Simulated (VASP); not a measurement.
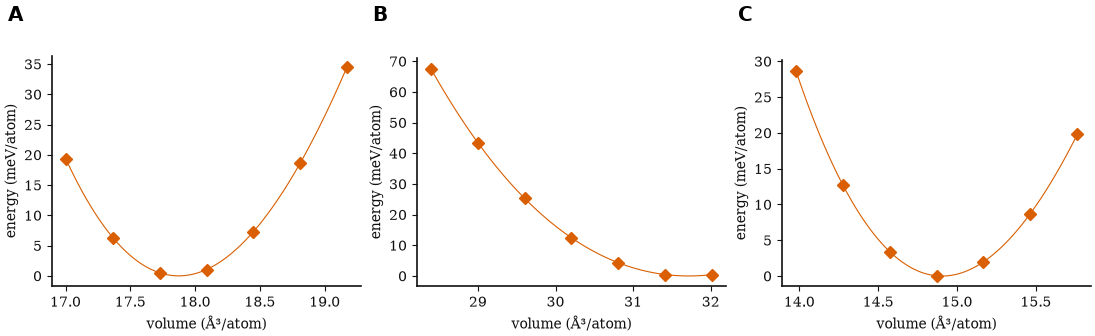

Each panel shows the energy against volume for one of these solids: Sb, R-3m (No. 166); TiS, P-6m2 (No. 187); ZrS, Fm-3m (No. 225).

Method: plane-wave DFT, no spin polarisation; energies at scaled volumes of the given cell, shape and fractions fixed, counted from the fit's minimum, third-order Birch-Murnaghan fit (VASP 6.6.1). Level: PBE.

Which panel belongs to which solid?

Answer. A is ZrS (energy from 0.51 meV/atom to 34.60 meV/atom, V0 17.87 Å³/atom, B0 133 GPa); B is Sb (energy from 0.45 meV/atom to 67.63 meV/atom, V0 31.71 Å³/atom, B0 50.6 GPa); C is TiS (energy from 0.03 meV/atom to 28.69 meV/atom, V0 14.9 Å³/atom, B0 142 GPa).

For Sb, limits of the calculation: the atomic fractions, and in a volume scan the shape, are frozen while scaling, which makes layered, chain and framework solids too stiff.

For TiS, limits of the calculation: the atomic fractions, and in a volume scan the shape, are frozen while scaling, which makes layered, chain and framework solids too stiff.

Wall times with 2 atoms in the input: PBE single point (3 runs), 13 to 31 s each; PBE equation of state (21 runs), 16 s to 4.6 min each. They ran on one MPI rank of Intel Xeon Platinum 8488C (Sapphire Rapids). This isn't a like-for-like benchmark. The hosts were shared with other jobs, which can slow a run.
